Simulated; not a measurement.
## Geometry relaxation of W₄Si₈B (part 3 of 3)

W₄Si₈B (slab, 13 atoms in the cell); DFT PBEsol, scalar-relativistic, plane waves, PAW, no spin polarisation; cutoff 420 eV, 7×7×1 k-mesh, Gaussian smearing of 0.1 eV. The structure derives from an entry of the Crystallography Open Database. The input holds or restrains some coordinates. It belongs to a series of runs on one base structure; here: B put at a hollow Si-W-Si site.

Geometry of the input (Å; fractional positions):
```
4.5290  0.0000  0.0000
-2.2645  3.9079  0.0000
0.0000  0.0000  25.7935
Si 0.1655  0.3310  0.3295
Si 0.8345  0.6690  0.3295
W  0.5000  0.0000  0.3295
Si 0.6655  0.3310  0.4173
Si 0.3345  0.6690  0.4173
W  0.0000  0.0000  0.4173
Si 0.1660  0.3320  0.5057
Si 0.8340  0.6680  0.5057
W  0.5000  0.0000  0.5039
Si 0.6614  0.3229  0.5945
Si 0.3386  0.6771  0.5945
W  0.0000  0.0000  0.5880
B  0.6667  0.0000  0.6635
```

### Output, continued
```
  k-point 15: bands = ["-70.5850", "-70.5687", "-70.5387", "-70.3699", "-35.0649", "-35.0314", "-34.9720", "-34.9136", "-34.8879", "-34.8731", "-34.8567", "-34.8417", "-34.8205", "-34.7829", "-34.6573", "-34.5740", "-9.1668", "-8.2362", "-7.0046", "-6.8314", "-6.0876", "-5.7409", "-4.8583", "-4.0686", "-3.3592", "-3.2895", "-2.6085", "-1.9661", "-1.5513", "-1.1307", "-0.7821", "-0.5849", "-0.2239", "-0.0065", "0.2687", "0.5318", "0.6373", "0.7761", "0.8079", "1.1387", "1.3082", "1.8072", "2.0891", "2.1086", "2.6253", "2.9365", "3.4297", "3.6664", "4.4936", "4.8772", "5.2343", "5.4924", "5.6400", "6.0431", "6.1550", "6.5555", "6.6988", "6.8249", "6.9504"]
--- Relaxed structure (9 steps of the walk, 9 accepted, 0 SCFs on fresh bases) ---
  F+E_penalty+E_count = -46148.98884017 eV   max|allowed force component| = 2.413e-2 eV/Å
  atoms:
    - { symbol: Si, position: [0.1655010552, 0.3310021104, 0.32954003709999996] }
    - { symbol: Si, position: [0.8344989448, 0.6689978896, 0.32954003709999996] }
    - { symbol: W, position: [0.5, 0.0, 0.32954003709999996] }
    - { symbol: Si, position: [0.6655010552, 0.3310021104, 0.41733373500000004] }
    - { symbol: Si, position: [0.3344989448, 0.6689978896, 0.41733373500000004] }
    - { symbol: W, position: [0.0, 0.0, 0.41733373500000004] }
    - { symbol: Si, position: [0.1667413356760276, 0.33080750735809195, 0.5048121762206673] }
    - { symbol: Si, position: [0.8359338283179356, 0.669192492641908, 0.5048121762206673] }
    - { symbol: W, position: [0.501179809328377, 0.0, 0.504954138620515] }
    - { symbol: Si, position: [0.6728006176664362, 0.3657620834844519, 0.593024506928658] }
    - { symbol: Si, position: [0.3070385341819841, 0.6342379165155482, 0.593024506928658] }
    - { symbol: W, position: [0.008237399164354273, 0.0, 0.5904878587426372] }
    - { symbol: B, position: [0.6035646451549949, 0.0, 0.6388365184281263] }
```

### Trajectory as extended XYZ (Å, eV, eV/Å), 9 frames, from step=1 to step=9
```
13
Lattice="4.5290 0.0000 0.0000 -2.2645 3.9079 0.0000 0.0000 0.0000 25.7935" Properties=species:S:1:pos:R:3:forces:R:3 step=1 energy=-46147.77073
Si    0.0000    1.2935    8.5000    0.0010  -0.2170  -0.4039
Si    2.2645    2.6144    8.5000    0.0010   0.2170  -0.4039
W     2.2645    0.0000    8.5000   -0.0053   0.0000   1.7677
Si    2.2645    1.2935   10.7645   -0.0031  -0.1678  -0.5786
Si    0.0000    2.6144   10.7645   -0.0031   0.1678  -0.5786
W     0.0000    0.0000   10.7645   -0.0343   0.0000   0.0913
Si    0.0000    1.2975   13.0447   -0.0158   0.2805  -0.2683
Si    2.2645    2.6104   13.0447   -0.0158  -0.2805  -0.2683
W     2.2645    0.0000   12.9967    0.1005   0.0000   0.2220
Si    2.2645    1.2617   15.3345   -0.0477   0.2460   0.4810
Si    0.0000    2.6461   15.3345   -0.0477  -0.2460   0.4810
W     0.0000    0.0000   15.1669   -0.2152   0.0000   2.3362
B     3.0193    0.0000   17.1145    0.2858   0.0000  -2.8788
13
Lattice="4.5290 0.0000 0.0000 -2.2645 3.9079 0.0000 0.0000 0.0000 25.7935" Properties=species:S:1:pos:R:3:forces:R:3 step=2 energy=-46148.46603
Si    0.0000    1.2935    8.5000   -0.0016  -0.2107  -0.4142
Si    2.2645    2.6144    8.5000   -0.0016   0.2107  -0.4142
W     2.2645    0.0000    8.5000   -0.0086   0.0000   1.7978
Si    2.2645    1.2935   10.7645   -0.0031  -0.1893  -0.5944
Si    0.0000    2.6144   10.7645   -0.0031   0.1893  -0.5944
W     0.0000    0.0000   10.7645   -0.0562   0.0000   0.4595
Si    0.0003    1.2981   13.0582    0.0010   0.0373  -0.1620
Si    2.2648    2.6098   13.0582    0.0010  -0.0373  -0.1620
W     2.2694    0.0000   13.0148    0.0434   0.0000   0.6508
Si    2.2463    1.2828   15.3426    0.0637   0.1907   0.5485
Si   -0.0182    2.6251   15.3426    0.0637  -0.1907   0.5485
W    -0.0026    0.0000   15.2751   -0.1245   0.0000   0.4167
B     3.0594    0.0000   16.9212    0.0249   0.0000  -2.0779
13
Lattice="4.5290 0.0000 0.0000 -2.2645 3.9079 0.0000 0.0000 0.0000 25.7935" Properties=species:S:1:pos:R:3:forces:R:3 step=3 energy=-46148.76380
Si    0.0000    1.2935    8.5000   -0.0014  -0.2091  -0.4682
Si    2.2645    2.6144    8.5000   -0.0014   0.2091  -0.4682
W     2.2645    0.0000    8.5000   -0.0110   0.0000   1.9318
Si    2.2645    1.2935   10.7645    0.0027  -0.2840  -0.4948
Si    0.0000    2.6144   10.7645    0.0027   0.2840  -0.4948
W     0.0000    0.0000   10.7645   -0.0673   0.0000   0.6277
Si    0.0022    1.3010   13.0473    0.0093   0.0210   0.0734
Si    2.2667    2.6069   13.0473    0.0093  -0.0210   0.0734
W     2.2738    0.0000   13.0721   -0.0623   0.0000  -0.3066
Si    2.2444    1.3074   15.3754   -0.0391   0.4966   0.0628
Si   -0.0201    2.6005   15.3754   -0.0391  -0.4966   0.0628
W     0.0025    0.0000   15.2779    0.7856   0.0000  -0.3573
B     3.0647    0.0000   16.7237   -0.5873   0.0000  -0.2426
13
Lattice="4.5290 0.0000 0.0000 -2.2645 3.9079 0.0000 0.0000 0.0000 25.7935" Properties=species:S:1:pos:R:3:forces:R:3 step=4 energy=-46148.90981
Si    0.0000    1.2935    8.5000    0.0016  -0.2210  -0.5245
Si    2.2645    2.6144    8.5000    0.0016   0.2210  -0.5245
W     2.2645    0.0000    8.5000   -0.0192   0.0000   2.0414
Si    2.2645    1.2935   10.7645    0.0224  -0.2837  -0.6810
Si    0.0000    2.6144   10.7645    0.0224   0.2837  -0.6810
W     0.0000    0.0000   10.7645   -0.0579   0.0000   0.3785
Si    0.0142    1.2953   13.0190    0.0201   0.0736   0.0249
Si    2.2787    2.6126   13.0190    0.0201  -0.0736   0.0249
W     2.2870    0.0000   13.0383   -0.2000   0.0000  -0.0027
Si    2.2246    1.3672   15.3172    0.1463   0.2868  -0.0590
Si   -0.0399    2.5406   15.3172    0.1463  -0.2868  -0.0590
W     0.0435    0.0000   15.2368    0.4153   0.0000  -0.0538
B     2.9598    0.0000   16.5567   -0.5220   0.0000   0.1217
13
Lattice="4.5290 0.0000 0.0000 -2.2645 3.9079 0.0000 0.0000 0.0000 25.7935" Properties=species:S:1:pos:R:3:forces:R:3 step=5 energy=-46148.95010
Si    0.0000    1.2935    8.5000   -0.0012  -0.2317  -0.5482
Si    2.2645    2.6144    8.5000   -0.0012   0.2317  -0.5482
W     2.2645    0.0000    8.5000   -0.0185   0.0000   2.1527
Si    2.2645    1.2935   10.7645    0.0283  -0.3027  -0.6573
Si    0.0000    2.6144   10.7645    0.0283   0.3027  -0.6573
W     0.0000    0.0000   10.7645    0.0084   0.0000   0.3910
Si    0.0211    1.2890   13.0225    0.0357  -0.0201   0.0202
Si    2.2856    2.6189   13.0225    0.0357   0.0201   0.0202
W     2.2800    0.0000   13.0424    0.2899   0.0000  -0.2304
Si    2.2796    1.4367   15.2809    0.0537  -0.1367   0.1290
Si    0.0151    2.4712   15.2809    0.0537   0.1367   0.1290
W     0.1381    0.0000   15.2631   -0.4645   0.0000  -0.5209
B     2.8458    0.0000   16.4451   -0.0486   0.0000   0.3207
13
Lattice="4.5290 0.0000 0.0000 -2.2645 3.9079 0.0000 0.0000 0.0000 25.7935" Properties=species:S:1:pos:R:3:forces:R:3 step=6 energy=-46148.98393
Si    0.0000    1.2935    8.5000   -0.0015  -0.2315  -0.5346
Si    2.2645    2.6144    8.5000   -0.0015   0.2315  -0.5346
W     2.2645    0.0000    8.5000   -0.0078   0.0000   2.1107
Si    2.2645    1.2935   10.7645    0.0231  -0.2909  -0.6712
Si    0.0000    2.6144   10.7645    0.0231   0.2909  -0.6712
W     0.0000    0.0000   10.7645    0.0105   0.0000   0.3356
Si    0.0184    1.2942   13.0195    0.0035  -0.0240   0.0435
Si    2.2829    2.6137   13.0195    0.0035   0.0240   0.0435
W     2.2846    0.0000   13.0329   -0.0821   0.0000  -0.0476
Si    2.2327    1.4167   15.2991    0.0638  -0.0231   0.0304
Si   -0.0318    2.4912   15.2991    0.0638   0.0231   0.0304
W     0.0588    0.0000   15.2435    0.0022   0.0000  -0.0035
B     2.8060    0.0000   16.5052   -0.1012   0.0000  -0.1286
13
Lattice="4.5290 0.0000 0.0000 -2.2645 3.9079 0.0000 0.0000 0.0000 25.7935" Properties=species:S:1:pos:R:3:forces:R:3 step=7 energy=-46148.98770
Si    0.0000    1.2935    8.5000   -0.0023  -0.2341  -0.5316
Si    2.2645    2.6144    8.5000   -0.0023   0.2341  -0.5316
W     2.2645    0.0000    8.5000   -0.0099   0.0000   2.1144
Si    2.2645    1.2935   10.7645    0.0132  -0.2807  -0.6776
Si    0.0000    2.6144   10.7645    0.0132   0.2807  -0.6776
W     0.0000    0.0000   10.7645    0.0038   0.0000   0.3020
Si    0.0111    1.2922   13.0201    0.0015  -0.0080   0.0193
Si    2.2756    2.6157   13.0201    0.0015   0.0080   0.0193
W     2.2754    0.0000   13.0273   -0.0162   0.0000  -0.0049
Si    2.2261    1.4211   15.2930    0.0183   0.0371   0.0159
Si   -0.0384    2.4868   15.2930    0.0183  -0.0371   0.0159
W     0.0481    0.0000   15.2399   -0.0047   0.0000  -0.0721
B     2.7668    0.0000   16.4868   -0.0346   0.0000   0.0087
13
Lattice="4.5290 0.0000 0.0000 -2.2645 3.9079 0.0000 0.0000 0.0000 25.7935" Properties=species:S:1:pos:R:3:forces:R:3 step=8 energy=-46148.98868
Si    0.0000    1.2935    8.5000   -0.0031  -0.2384  -0.5239
Si    2.2645    2.6144    8.5000   -0.0031   0.2384  -0.5239
W     2.2645    0.0000    8.5000   -0.0079   0.0000   2.1139
Si    2.2645    1.2935   10.7645    0.0095  -0.2728  -0.6566
Si    0.0000    2.6144   10.7645    0.0095   0.2728  -0.6566
W     0.0000    0.0000   10.7645    0.0153   0.0000   0.2801
Si    0.0093    1.2913   13.0227   -0.0050   0.0096  -0.0046
Si    2.2738    2.6166   13.0227   -0.0050  -0.0096  -0.0046
W     2.2726    0.0000   13.0253    0.0075   0.0000  -0.0128
Si    2.2254    1.4279   15.2966   -0.0079   0.0038   0.0066
Si   -0.0391    2.4799   15.2966   -0.0079  -0.0038   0.0066
W     0.0422    0.0000   15.2335   -0.0197   0.0000   0.0082
B     2.7327    0.0000   16.4849    0.0181   0.0000  -0.0323
13
Lattice="4.5290 0.0000 0.0000 -2.2645 3.9079 0.0000 0.0000 0.0000 25.7935" Properties=species:S:1:pos:R:3:forces:R:3 step=9 energy=-46148.98884
Si    0.0000    1.2935    8.5000   -0.0031  -0.2387  -0.5260
Si    2.2645    2.6144    8.5000   -0.0031   0.2387  -0.5260
W     2.2645    0.0000    8.5000   -0.0101   0.0000   2.1175
Si    2.2645    1.2935   10.7645    0.0062  -0.2751  -0.6644
Si    0.0000    2.6144   10.7645    0.0062   0.2751  -0.6644
W     0.0000    0.0000   10.7645    0.0049   0.0000   0.2698
Si    0.0061    1.2928   13.0209   -0.0012  -0.0112   0.0052
Si    2.2706    2.6151   13.0209   -0.0012   0.0112   0.0052
W     2.2699    0.0000   13.0245    0.0053   0.0000  -0.0165
Si    2.2189    1.4293   15.2962   -0.0096  -0.0025  -0.0094
Si   -0.0457    2.4785   15.2962   -0.0096   0.0025  -0.0094
W     0.0373    0.0000   15.2308    0.0241   0.0000  -0.0016
B     2.7336    0.0000   16.4778   -0.0088   0.0000   0.0199
```

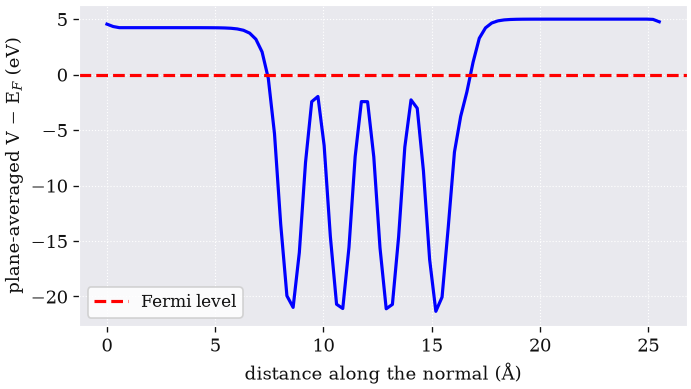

Plane average of the electrostatic potential energy of an electron across the cell, from the Fermi level. The vacuum level lies 5.00 eV above the Fermi level on the upper side and 4.23 eV on the lower.

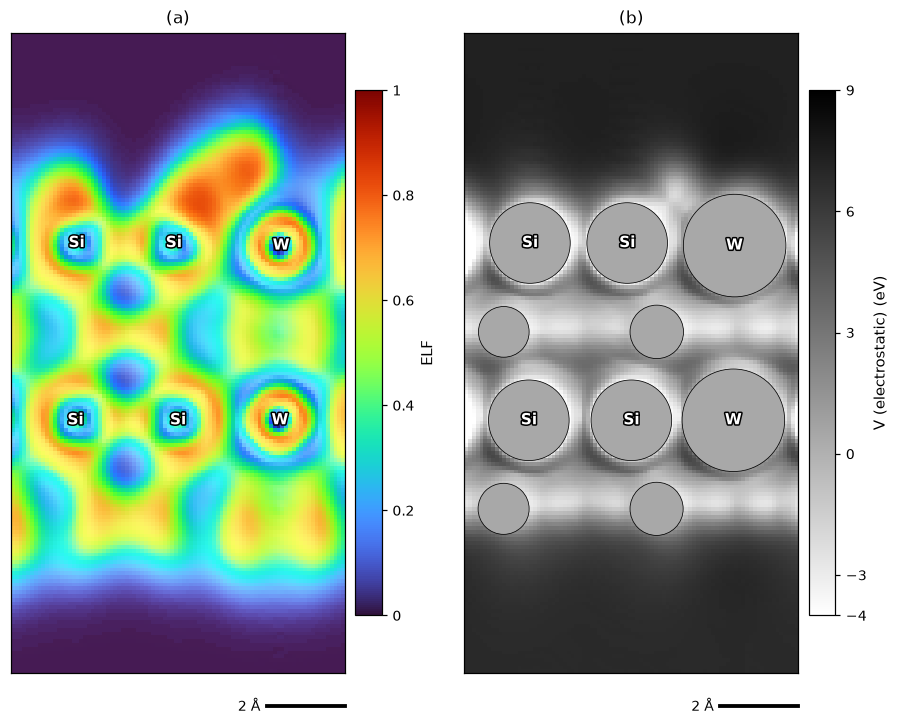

(a) electron localisation function; (b) electrostatic potential (local pseudopotential plus Hartree) felt by an electron on the (110) plane of the calculation cell, a cut from vacuum to vacuum. Grey discs, where drawn, cover atomic cores. The section cuts through Si and W sites. Si–Si (2.50 Å): the ELF peaks at about 0.70 between the atoms. Si–W (2.61 Å): the ELF is about 0.45 at the midpoint. The strong features right at W lie inside the PAW spheres (semicore, d or f shells) and say nothing about bonding. In a PAW calculation such maps are meaningful between the atoms, not at the nuclei.

Run time: the PBEsol relaxation behind this (13 atoms in its input) took 3.3 min on one thread of AMD EPYC 9R45 (Zen 5), with a peak memory of 0.86 GiB. Launch command: `dft run input.yaml --threads 1 --pin off --max-ram 2560MiB --backend cpu --events-out ev --progress --plain --runs-dir out`. The host was shared, and the program was a development build.
